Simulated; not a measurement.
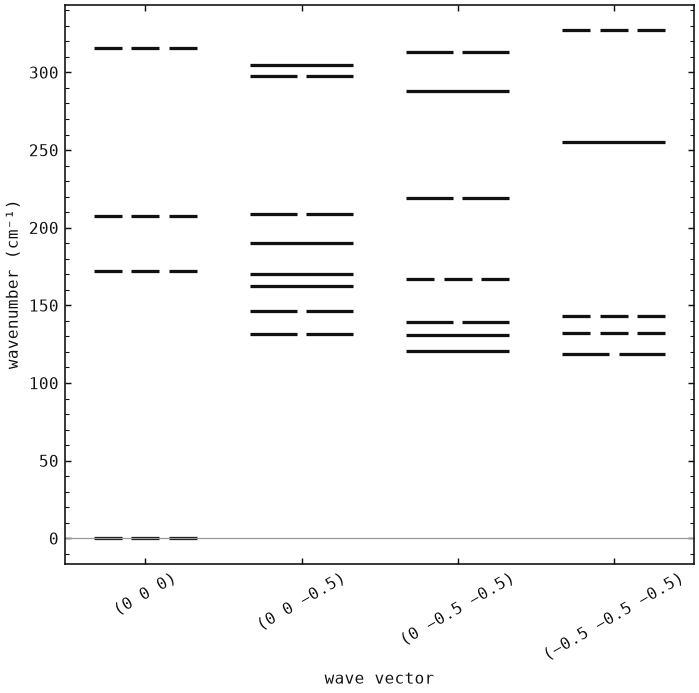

Caption: Phonon frequencies at several wave vectors (in fractions of the reciprocal vectors of the given cell) for AlCu₃, space group Pm-3m (No. 221). Imaginary frequencies are drawn as negative.

No frequency is imaginary, so the structure is stable to these displacements at the wave vectors computed. The highest mode among the wave vectors computed lies at 327.3 cm⁻¹, at (−0.5 −0.5 −0.5).

Method: harmonic phonon frequencies at the irreducible points of a q mesh with atoms at rest in the given cell, q in fractions of the reciprocal cell vectors, no long-range term at q = 0, imaginary frequencies are negative, the first points where there are many; plane waves with PAW datasets. Level: PBEsol, no spin polarisation.

wave cutoff 420 eV; k mesh 12×12×12; occupations Fermi–Dirac; smearing width 0.15 eV; volume relative to the relaxed cell 0.98; phonon method linear response; q mesh 2×2×2.

Starting cell:
```
CELL_PARAMETERS angstrom
3.60804 0.00000 0.00000
0.00000 3.60804 0.00000
0.00000 0.00000 3.60804
ATOMIC_POSITIONS crystal
Al 0.00000 0.00000 0.00000
Cu 0.50000 0.50000 0.00000
Cu 0.50000 0.00000 0.50000
Cu 0.00000 0.50000 0.50000
```

Caveats: levels loosely converged; metal sensitive to the k mesh.

Time and hardware: the PBEsol phonon run behind this took 12 min of wall time on 2 threads of Arm Neoverse V1, with a peak memory of 1.7 GiB. The command was `dft run input.yaml --threads 2 --pin off --max-ram 6144MiB --backend cpu --events-out ev --progress --plain --runs-dir out`. The host was shared, so the time is rough. The program was a development build.
